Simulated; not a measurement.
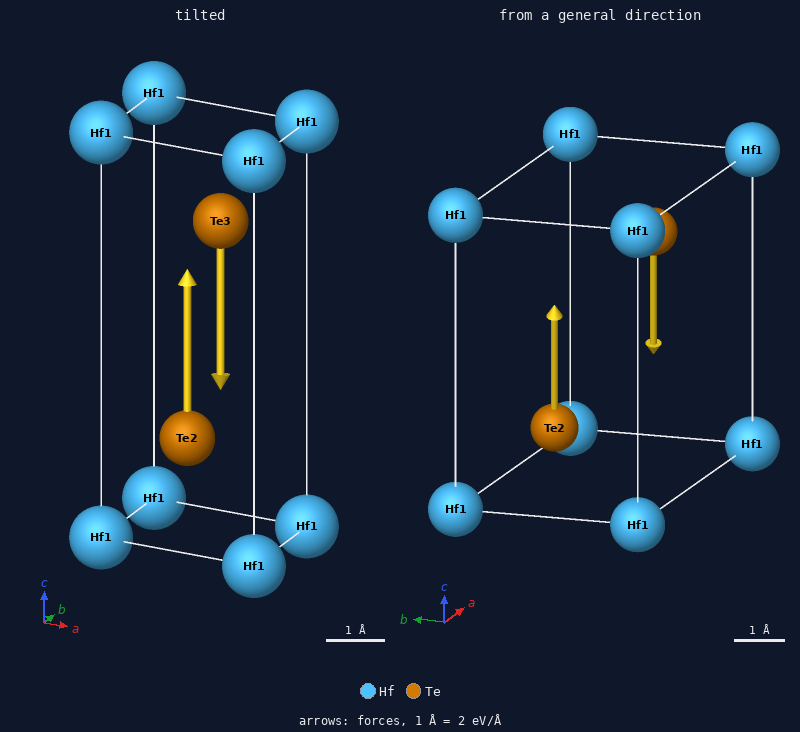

Spheres-only representation of a periodic structure, projected slightly off an axis and from a general direction. Thin lines show the simulation cell, with boundary atoms drawn in all their periodic places. The arrows are the computed forces on the atoms.

System: HfTe₂. Results below were computed with DFT PBE, scalar-relativistic, plane waves, PAW; the settings were a kinetic-energy cutoff of 420 eV, the zone sampled with 12×12×6 points, Gaussian smearing of 0.1 eV, no spin polarisation.

Q: Has this structure been optimised to equilibrium?

A: No. The atoms still feel forces of up to about 5.1 eV/Å, far above a usual threshold of 0.01 to 0.03 eV/Å.

Q: Find the atom with the largest force.

A: Te2 and Te3, about 5.1 eV/Å.

The cell started as a structure listed in the Materials Project. The cell was then strained or its atoms displaced on purpose. A calculation with the program used it as input.

Time and hardware: the PBE single point behind this (3 atoms in its input) took 21 s (wall time) on one thread (processor not recorded). Command: `dft run input.yaml --threads 1 --pin off --max-ram 1331MiB --backend cpu --events-out ev --progress --plain --runs-dir out`. The program was a development build.
